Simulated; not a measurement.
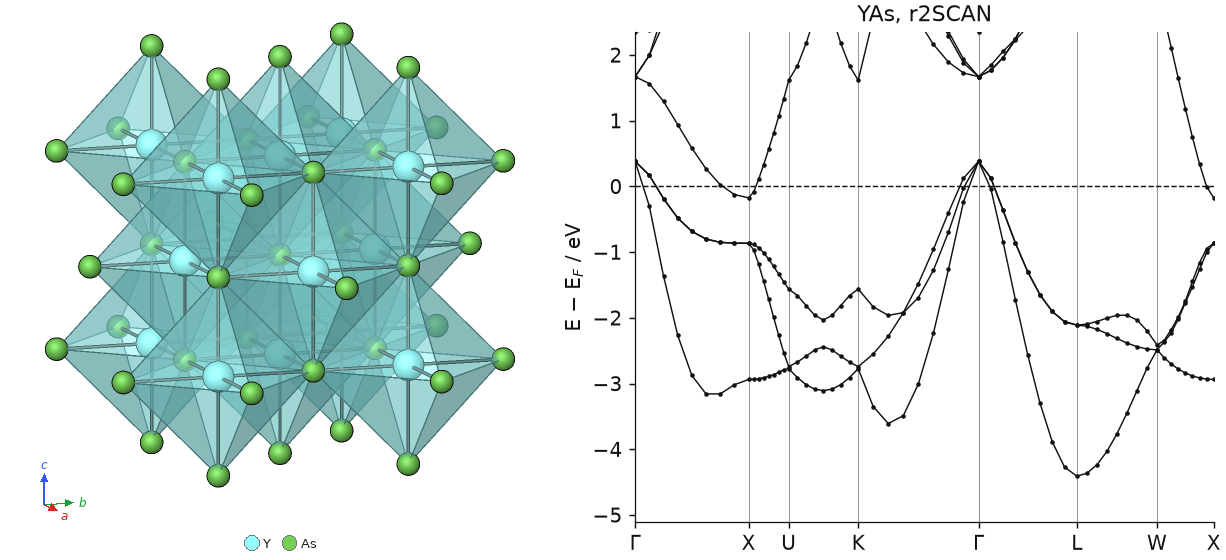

Describe the figure.

Band structure of YAs, space group Fm-3m (No. 225), 2 atoms in the cell, beside the structure. DFT, r2SCAN, all-electron PAW with datasets made for the crystal, scalar-relativistic, no spin polarisation, 10×10×10 k mesh. Energies are counted from the Fermi level. The path runs straight from each named point to the next.

A metal: 4 bands cross the Fermi level along this path. Bands cross the Fermi level on Γ–X, X–U, K–Γ, Γ–L and W–X, and not on U–K and L–W.

The run behind this (2 atoms in its input) took 28 s (wall time) on one thread (processor not recorded). The program was a development build.
